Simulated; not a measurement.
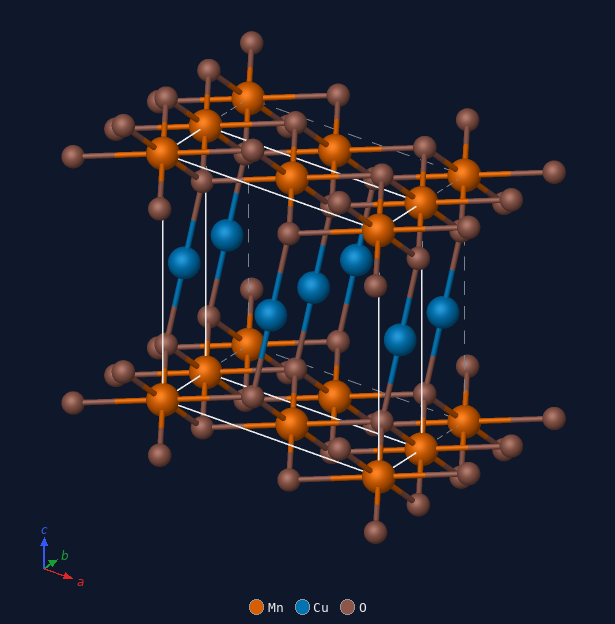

The figure gives a ball-and-stick picture of the atoms, viewed slightly off an axis. The drawing covers 1×2×1 cells, and the solid lines enclose one conventional unit cell. A few atoms beyond the faces are included.

Cell: a = 5.378 Å, b = 2.805 Å, c = 5.736 Å, α = 90.00°, β = 104.60°, γ = 90.00°.

Bonds shown: Cu–O up to 2.50 Å, Mn–O up to 2.19 Å (cut-off distances).

The composition is MnCuO₂.

### To which lattice type does it belong?

Base-centred monoclinic.

### Space group?

C2/m (No. 12), with Mn on 2a, Cu on 2d and O on 4i.

### Count the bonded neighbours of each element.

The numbers of neighbours within bonding distance are Mn 6, Cu 2 and O 4. Some metal-metal contacts may not be counted.

The cell started as an entry, possibly a prediction, of the Crystallography Open Database. Earlier steps of the study, as a rule a relaxation of our own, may have changed the cell and positions, so they can lie some per cent off the listed ones. It was run through an electronic-structure code as a DFT input.

At this level of theory the run's own cell isn't at rest (compressed, at 50 GPa and forces up to 8.7 eV/Å), so its distances can differ from those at equilibrium, the more so the softer the solid.

Time and hardware: the PBE+U single point behind this (4 atoms in its input) took 1.8 min of wall time on one thread of AMD EPYC 7B13 (Zen 3), with a peak memory of 1.6 GiB. Launch command: `dft run input.yaml --threads 1 --pin off --max-ram 2560MiB --backend cpu --events-out ev --progress --plain --runs-dir out`. The host was shared, and the program was a development build.
